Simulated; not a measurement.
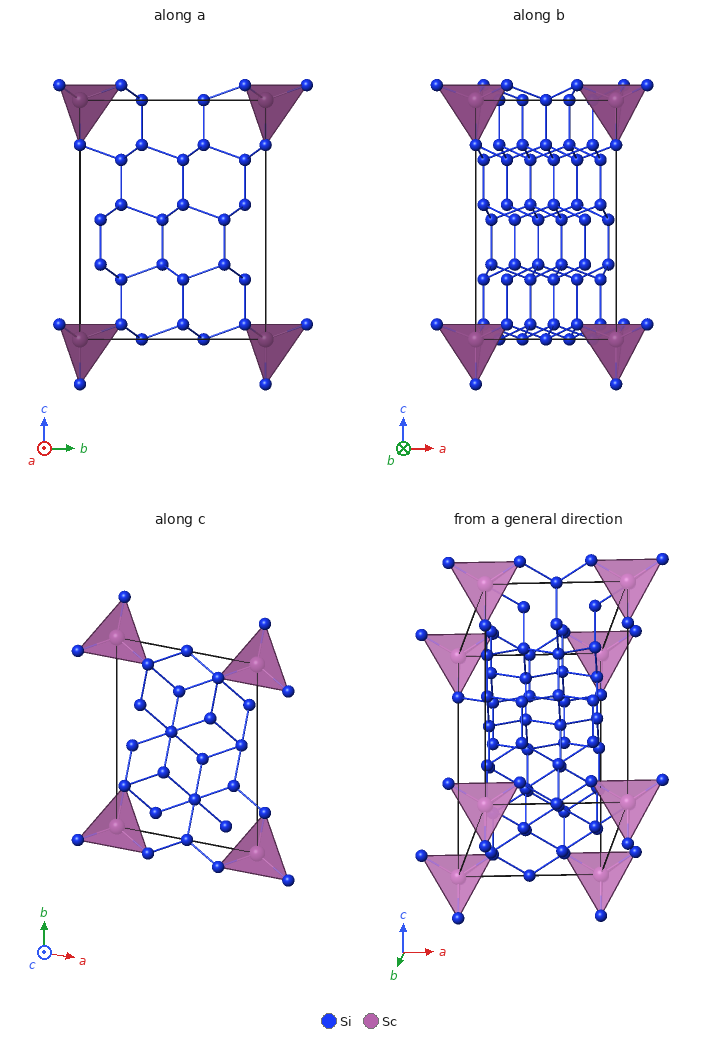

The image is a polyhedral drawing of a crystal, viewed along the a axis, along the b axis, along the c axis and from a general direction. The cell (the run's own, in a reduced setting) is drawn as a box. Some neighbours outside the box are added.

The composition is ScSi₄₇.

> To which atoms is each Sc bonded?

Each Sc has four Si in a tetrahedral arrangement.

> What extended units do the bonds make?

The bonds build a three-dimensional framework.

> Describe the polyhedral units and how they are joined.

The polyhedra are ScSi4 tetrahedra; they share no atoms with one another.

Provenance: a structure as deposited in the Crystallography Open Database, repeated into a supercell with a point defect put in. Earlier steps of the study may have refined or changed the cell and positions. A calculation with the program used it as input.

At this level of theory the cell isn't at rest (compressed, at 4 GPa and force components up to 2.8 eV/Å), so its distances can differ from those at equilibrium, the more so the softer the solid.

Run time: the run behind this (48 atoms in its input) needed 3 min of wall time on one thread of Intel Xeon Platinum 8488C (Sapphire Rapids). Launch command: `dft run input.yaml --threads 1 --pin off --max-ram 3072MiB --backend cpu --events-out ev --progress --plain --runs-dir out`. The host was shared, so the time is rough. The program was a development build.
